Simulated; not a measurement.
Cell and atoms:

```
Co O
1.0
     2.99770    0.00000    0.00000
     0.00000    2.99770    0.00000
     0.00000    0.00000    4.53074
Co O
2 2
Direct
  0.00000 0.00000 0.00000
  0.50000 0.50000 0.50000
  0.50000 0.50000 0.00000
  0.00000 0.00000 0.50000
```

What would you see if this were drawn?

Answer. Its composition is CoO. It belongs to space group I4/mmm (No. 139) and has a body-centred tetragonal lattice. Counting shared atoms by their share gives 2 Co, 2 O, or 4 atoms. Co bonds to six O in a distorted octahedral arrangement at 2.12 to 2.27 Å. Around each O lie six Co in a distorted octahedral arrangement at 2.12 to 2.27 Å. The bonds build a three-dimensional framework.

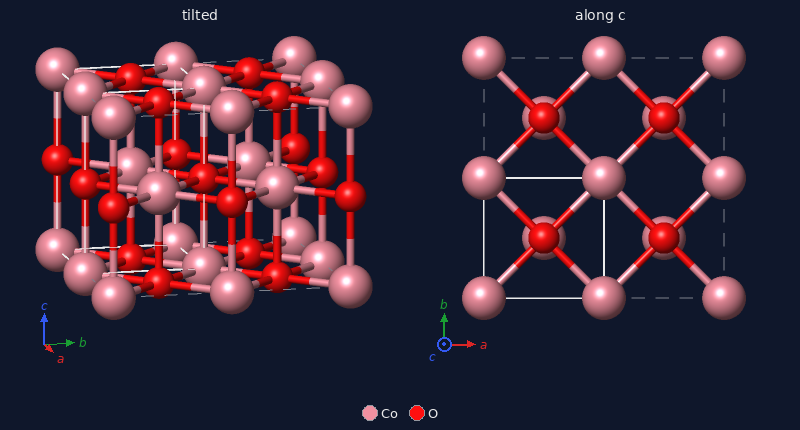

This ball-and-stick model is shown slightly off an axis and along the c axis. Shown are 2×2×1 repeats of the conventional unit cell, one of them outlined in solid lines. Colours: cobalt pink, oxygen red.

The structure was taken from a structure as deposited in the Crystallography Open Database. Earlier steps of the study may have refined or changed the cell and positions. It went into a calculation with the program.

Run time: the run behind this (2 atoms in its input) needed 48 s (wall time) on one thread of Arm Neoverse V1, with a peak memory of 0.92 GiB. Command: `dft run input.yaml --threads 1 --pin off --max-ram 2560MiB --backend cpu --events-out ev --progress --plain --runs-dir out`. The host was shared with other jobs. The program was a development build.
